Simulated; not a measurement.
## Two runs on SrCl2

System: SrCl2 (I4/mmm, 3 atoms in the cell).
Method of run A: DFT r2SCAN, scalar-relativistic, plane waves, PAW, no spin polarisation.

The structure derives from an entry of the Crystallography Open Database. Text and figures count atoms from 1; the logs count them from 0 in places.

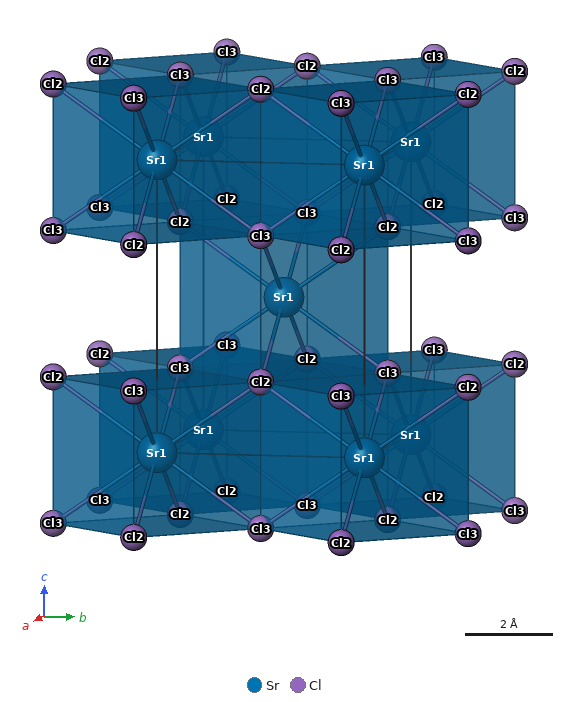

**Figure 1.** The structure as given in the input (polyhedral view of the cell 2 times as large as that of the calculation, set on its symmetry axes, seen slightly off an axis; polyhedra are completed across the faces of the cell; atoms are numbered from 1 in the order of the input).

## Input, run A
```yaml
crystal:
  lattice:
    - [0.0, 3.41579, 3.4855]
    - [3.4855, 0.0, 3.4855]
    - [3.4855, 3.41579, 0.0]
  atoms:
    - { symbol: Sr, position: [0.0, 0.0, 0.0] }
    - { symbol: Cl, position: [0.25, 0.25, 0.25] }
    - { symbol: Cl, position: [0.75, 0.75, 0.75] }
basis:
  ecutwfc: 500
kpoints:
  mp_grid: { grid: [6, 6, 6] }
hamiltonian:
  xc: r2scan
scf:
  occupations: { method: gaussian, width: 0.05 }
output:
  forces: true
  stress: true
  eigenvalues: true
```

Hardware: 1 thread of an Arm (aarch64) CPU, shared host.

## Output, shortened to warnings, some set-up lines, iterations and results (run A)
```
Basis set: ecut = 500 eV, 2101 PW (Γ), exchange–correlation on 144×144×144 points (64 copies of the dense FFT grid, shifted against one another)
Symmetry: 16 space group operations
k-points: 30 of 216
Initial density: superposition of atomic densities (neutral atoms: chi_scale 0, normalization atom), corrected by the library's trained network
[...]
SCF iter   1: F=—  HF=-5730.654008 eV  |F-HF|=—  |Δ(HF+E_count)|=         —  Δρ=4.00e-3  dr2=7.69e-3  dr2_τ=8.49e-3  ethr=1.77e-3  ⟨swp⟩=9.5  Hψ=3503  notcnv=0
SCF iter   2: F=—  HF=-5730.702209 eV  |F-HF|=—  |Δ(HF+E_count)|=   4.82e-2  Δρ=2.00e-3  dr2=1.60e-3  dr2_τ=1.56e-4  ethr=3.20e-5  ⟨swp⟩=2.2  Hψ=1208  notcnv=0
SCF iter   3: F=—  HF=-5730.702459 eV  |F-HF|=—  |Δ(HF+E_count)|=   2.50e-4  Δρ=4.12e-4  dr2=1.15e-4  dr2_τ=2.58e-5  ethr=6.65e-6  ⟨swp⟩=2.9  Hψ=849  notcnv=0
SCF iter   4: F=—  HF=-5730.702444 eV  |F-HF|=—  |Δ(HF+E_count)|=   1.49e-5  Δρ=6.32e-5  dr2=2.61e-6  dr2_τ=1.29e-6  ethr=4.80e-7  ⟨swp⟩=2.0  Hψ=690  notcnv=0
SCF iter   5: F=—  HF=-5730.702442 eV  |F-HF|=—  |Δ(HF+E_count)|=   1.80e-6  Δρ=1.60e-5  dr2=9.29e-8  dr2_τ=1.16e-8  ethr=1.09e-8  ⟨swp⟩=2.0  Hψ=783  notcnv=0
SCF iter   6: F=-5730.702442 eV  HF=-5730.702442 eV  |F-HF|=4.78e-10  |Δ(HF+E_count)|=   4.62e-8  Δρ=1.93e-6  dr2=2.53e-9  dr2_τ=2.66e-9  ethr=3.87e-10  ⟨swp⟩=4.9  Hψ=2698  …
SCF 1 converged in 6 iterations: F = -5730.702442 eV  dr2 = 2.53e-9
SCF converged after 6 iterations
Free energy (F): -5730.702442 eV
Harris-Foulkes:  -5730.702442 eV  (|F-HF|=4.78e-10)
Internal energy: -5730.702442 eV  (E = F + TS)
E sigma→0 (E₀):  -5730.702442 eV
Fermi energy:    5.977625 eV
--- Per-component energies (eV) ---
  E_band       = -157.625004
  E_kinetic    = 569.045856
  E_local      = -1166.180999  (includes V_loc(G=0)·N_el)
  E_nonlocal   = 257.887697
  E_hartree    = 319.919981
  E_xc         = -373.658878
  E_vxc        = -449.414370  (∫ρ·V_xc dr)
  E_paw        = -4048.813614  (= ΣΔE_a)
  E_vpaw       = -32.317591  (= ΣTr[D̂ρ^β])
  E_aug_tail   = 0.000075  (compensation charges beyond the density's cutoff)
  E_vtau       = 23.514810  (kinetic-family band-sum trace: ∫τ·v_τ [+ j·A + Jᵃ·Aᵃ] dr)
  E_ewald      = -1288.483710
  E_core_change = -0.418850  (= ΣΔE_core)
  E_smearing   = -0.000000  (= −TS)
  E_closure    = -0.000000  (closes the sum)
  Σ components = -5730.702442   (vs F -5730.702442, Δ=0.00e0)
--- Forces (eV/Å), atoms counted from 1 ---
  atom   1  Sr     0.00000000    -0.00000000    -0.00000000
  atom   2  Cl     0.00000000     0.00000000    -0.00000000
  atom   3  Cl    -0.00000000    -0.00000000     0.00000000
  max |Σ_I F_I| component: 1.21e-29 eV/Å
--- Stress (GPa, compression-positive) ---
        0.834209       0.000000      -0.000000
        0.000000       2.000209      -0.000000
       -0.000000      -0.000000       0.834209
  P = ⅓ Tr σ = 1.2229 GPa (12.229 kbar)
```

The input of run B differs as follows (lines with − go, lines with + come):
```diff
-    - [0.0, 3.41579, 3.4855]
+    - [0.0, 3.5029275, 3.4855]
-    - [3.4855, 3.41579, 0.0]
+    - [3.4855, 3.5029275, 0.0]
```

What does this change do to the results?

With the same functional and potentials, run B lies 4.3 meV per atom lower. The gap on the mesh goes from 5.88 to 5.95 eV. The pressure goes from 1.22 to 0.19 GPa. The volume per atom goes from 27.66 to 28.37 Å³. The number of SCF iterations is the same. The plane waves at Γ go from 2101 to 2109.

## Output, shortened to warnings, some set-up lines, iterations and results (run B)
```
Basis set: ecut = 500 eV, 2109 PW (Γ), exchange–correlation on 160×144×160 points (64 copies of the dense FFT grid, shifted against one another)
Symmetry: 16 space group operations
k-points: 30 of 216
Initial density: superposition of atomic densities (neutral atoms: chi_scale 0, normalization atom), corrected by the library's trained network
[...]
SCF iter   1: F=—  HF=-5730.669311 eV  |F-HF|=—  |Δ(HF+E_count)|=         —  Δρ=3.98e-3  dr2=7.85e-3  dr2_τ=7.72e-3  ethr=1.77e-3  ⟨swp⟩=9.5  Hψ=3518  notcnv=0
SCF iter   2: F=—  HF=-5730.715174 eV  |F-HF|=—  |Δ(HF+E_count)|=   4.59e-2  Δρ=1.96e-3  dr2=1.59e-3  dr2_τ=1.61e-4  ethr=3.27e-5  ⟨swp⟩=2.1  Hψ=1201  notcnv=0
SCF iter   3: F=—  HF=-5730.715443 eV  |F-HF|=—  |Δ(HF+E_count)|=   2.68e-4  Δρ=4.42e-4  dr2=1.31e-4  dr2_τ=2.97e-5  ethr=6.61e-6  ⟨swp⟩=2.8  Hψ=864  notcnv=0
SCF iter   4: F=—  HF=-5730.715425 eV  |F-HF|=—  |Δ(HF+E_count)|=   1.77e-5  Δρ=6.32e-5  dr2=2.31e-6  dr2_τ=1.19e-6  ethr=5.46e-7  ⟨swp⟩=2.0  Hψ=676  notcnv=0
SCF iter   5: F=—  HF=-5730.715424 eV  |F-HF|=—  |Δ(HF+E_count)|=   1.16e-6  Δρ=1.64e-5  dr2=1.02e-7  dr2_τ=1.44e-8  ethr=9.62e-9  ⟨swp⟩=2.3  Hψ=837  notcnv=0
SCF iter   6: F=-5730.715424 eV  HF=-5730.715424 eV  |F-HF|=1.79e-9  |Δ(HF+E_count)|=   4.17e-8  Δρ=2.26e-6  dr2=3.97e-9  dr2_τ=4.21e-9  ethr=4.17e-10  ⟨swp⟩=7.0  Hψ=2551  …
SCF 1 converged in 6 iterations: F = -5730.715424 eV  dr2 = 3.97e-9
SCF converged after 6 iterations
Free energy (F): -5730.715424 eV
Harris-Foulkes:  -5730.715424 eV  (|F-HF|=1.79e-9)
Internal energy: -5730.715424 eV  (E = F + TS)
E sigma→0 (E₀):  -5730.715424 eV
Fermi energy:    5.685905 eV
--- Per-component energies (eV) ---
  E_band       = -163.276897
  E_kinetic    = 568.117203
  E_local      = -1181.377034  (includes V_loc(G=0)·N_el)
  E_nonlocal   = 257.783331
  E_hartree    = 324.960064
  E_xc         = -373.302205
  E_vxc        = -448.982367  (∫ρ·V_xc dr)
  E_paw        = -4048.789274  (= ΣΔE_a)
  E_vpaw       = -32.307778  (= ΣTr[D̂ρ^β])
  E_aug_tail   = 0.000071  (compensation charges beyond the density's cutoff)
  E_vtau       = 23.569955  (kinetic-family band-sum trace: ∫τ·v_τ [+ j·A + Jᵃ·Aᵃ] dr)
  E_ewald      = -1277.688729
  E_core_change = -0.418850  (= ΣΔE_core)
  E_smearing   = -0.000000  (= −TS)
  E_closure    = -0.000000  (closes the sum)
  Σ components = -5730.715424   (vs F -5730.715424, Δ=0.00e0)
--- Forces (eV/Å), atoms counted from 1 ---
  atom   1  Sr    -0.00000000    -0.00000000    -0.00000000
  atom   2  Cl     0.00000000     0.00000000     0.00000000
  atom   3  Cl     0.00000000     0.00000000     0.00000000
  max |Σ_I F_I| component: 3.47e-18 eV/Å
--- Stress (GPa, compression-positive) ---
        0.284955      -0.000000       0.000000
        0.000000       0.011686       0.000000
        0.000000      -0.000000       0.284955
  P = ⅓ Tr σ = 0.1939 GPa (1.939 kbar)
```

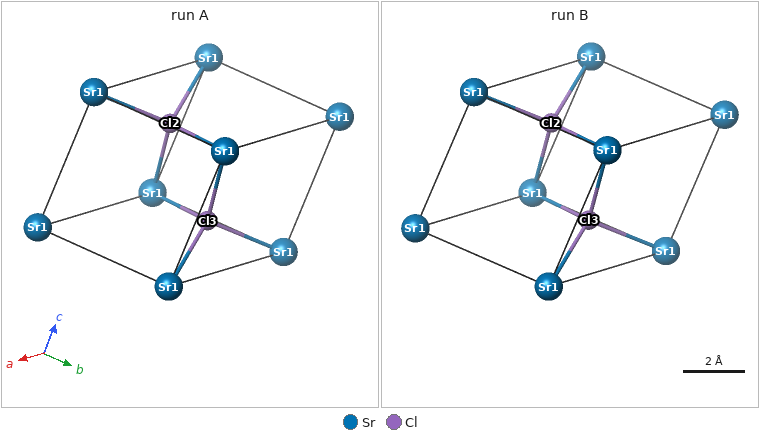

**Figure 2.** The two input geometries at one scale (ball-and-stick view of the reduced cell, seen at an oblique angle). The atoms keep their places relative to the cell (all moves are under 0.005 Å). The volume changes by +2.6 %, with a = b = c 4.880 → 4.942 Å (+1.3 %), α 91.2° → 89.7°, β 119.3° → 120.2°, γ 119.3° → 120.2°. Among the contacts that change: Sr1–Cl2 2.999 → 3.024 Å.

## The two runs side by side

| quantity | run A | run B |
| --- | --- | --- |
| outcome | converged | converged |
| free energy per atom (eV) | −1910.2341 | −1910.2385 |
| gap on the mesh (eV) | 5.88 | 5.95 |
| pressure (GPa) | 1.22 | 0.19 |
| volume per atom (Å³) | 27.66 | 28.37 |
| largest force (eV/Å) | 0.000 | 0.000 |
| SCF iterations | 6 | 6 |
| irreducible k-points | 30 | 30 |
| plane waves at Γ | 2101 | 2109 |
| wall time (shared host) | 5.6 s | 6.4 s |
